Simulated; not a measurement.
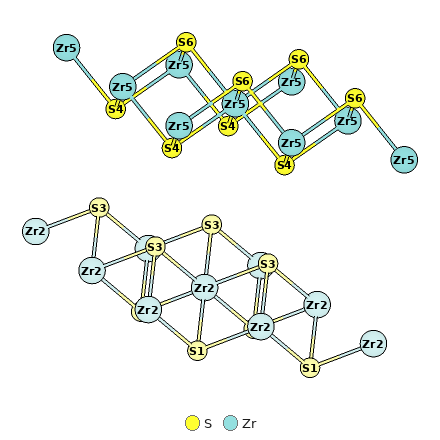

The system is a bilayer of two ZrS₂ sheets (1T type), the upper one turned by 180 degrees about the normal (6 atoms in the cell); the picture shows the structure at the first grid point; the lower layer is drawn fainter. The upper layer of a bilayer is slid over the lower one; relaxed at each slide: the heights of all atoms; the origin of the map has S4 above S3. Places are given modulo a cell vector. The map is drawn in real space over the plane of the slide. The grid has 6 × 6 points; 7 points were computed and 29 follow by symmetry. Energies: mJ/m², counted from the lowest grid point. Theory: DFT PBE+D3(BJ), scalar-relativistic, plane waves, PAW. Settings: cutoff 420 eV, k-mesh 9×9×1, gaussian smearing 0.05 eV, no spin polarisation.

Its coordinates:

```xyz
6
Lattice="3.6488 0.0000 0.0000 -1.8244 3.1600 0.0000 0.0000 0.0000 23.3343" Properties=species:S:1:pos:R:3 pbc="T T T"
S     1.8244    1.0533    4.5000
Zr    0.0000    0.0000    5.9589
S     0.0000    2.1067    7.4126
S     0.0000    2.1067   10.7700
Zr    1.8244    3.1600   12.2236
S     1.8244    1.0533   13.6826
```

Range: slide of the upper layer along the first cell vector from 0.000 to 0.833; slide of the upper layer along the second cell vector from 0.000 to 0.833.

### Predict the map.

The lowest grid point is at (2/6, 4/6) of the cell vectors; the map holds 2 wells of about this depth. No other kind of well shows on this grid. The highest grid point, (0/6, 0/6) of the cell vectors, lies 93 mJ/m² above the lowest. On the interpolated surface the easiest way out of the lowest well to a well of about the same depth near (4/6, 2/6) of the cell vectors passes a barrier of about 19 mJ/m². Facing atoms of the upper layer at the lowest point: S above S of a deeper plane, the Zr behind them above S; at the highest: S above S, the Zr behind them above Zr. The relaxed distance between the facing planes is 2.90 Å at the lowest and 3.36 Å at the highest point.

```csv
"second ↓, first →",0/6,1/6,2/6,3/6,4/6,5/6
5/6,81,57,19,19,57,81
4/6,47,19,0,19,47,57
3/6,19,19,19,19,19,19
2/6,47,57,47,19,0,19
1/6,81,81,57,19,19,57
0/6,93,81,47,19,47,81
```

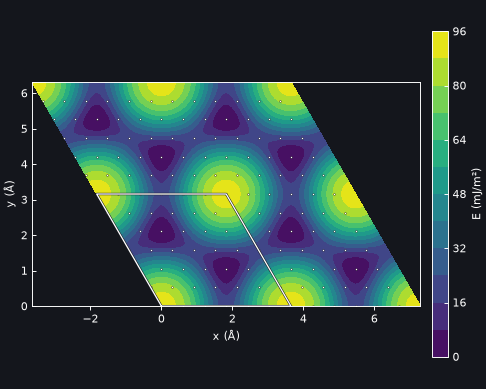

In the figure: filled contours, dots at the grid points, the outline of one cell of the 2 × 2 shown. Between grid points the surface is interpolated.

Time for the 7 points that were run: 13 min on 1 thread of Arm Neoverse V1 (shared host).

PAW datasets: the set soft_1.
